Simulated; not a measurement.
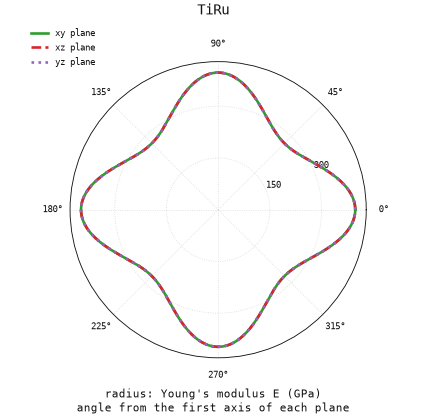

The picture above shows the Young's modulus as a function of direction in the xy, xz and yz planes for TiRu, space group Pm-3m (No. 221).

The given structure:
```xyz
2
Lattice="3.0213 0.0000 0.0000 0.0000 3.0213 0.0000 0.0000 0.0000 3.0213" Properties=species:S:1:pos:R:3 pbc="T T T"
Ti    1.5107    1.5107    1.5107
Ru    0.0000    0.0000    0.0000
```

Calculation: elastic stress-strain coefficients at zero temperature from small strains of the given cell, Voigt order xx yy zz yz xz xy, Cartesian axes of the cell vectors; plane waves with PAW datasets, Γ-centred k mesh. Level: LDA, no spin polarisation.

```json
{"setting": "wave cutoff", "value": "420 eV"}
{"setting": "k mesh", "value": "14×14×14"}
{"setting": "occupations", "value": "Fermi–Dirac"}
{"setting": "smearing width", "value": "0.15 eV"}
{"setting": "ions", "value": "relaxed"}
{"setting": "strain amplitude", "value": "0.005"}
```

This calculation gives: bulk modulus 247.7 GPa, shear modulus 115.6 GPa, least Young's modulus over all directions 246.1 GPa and largest 397.5 GPa.

Now the level changes from LDA to PBE, and the cell is that level's own (14.63 against 13.79 Å³/atom). How do these quantities change?

The bulk modulus falls from 247.7 to 213.3 GPa (−14 %), the shear modulus falls from 115.6 to 105.7 GPa (−8.6 %), the least Young's modulus over all directions falls from 246.1 to 226.3 GPa (−8.0 %) and the largest falls from 397.5 to 354.3 GPa (−11 %).

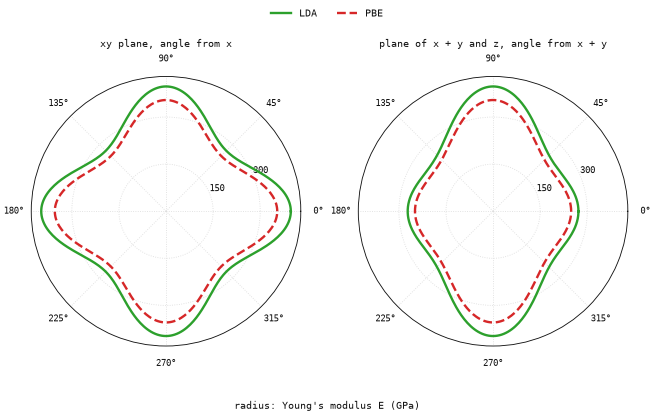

The two results together.

For both, limits of the calculation: metal sensitive to the k mesh.

Wall-clock times with 2 atoms in the input: LDA elastic-constant run, 1.9 min; PBE elastic-constant run, 2.2 min. They ran on one thread (processor not recorded). This isn't a like-for-like benchmark. The program was a development build.
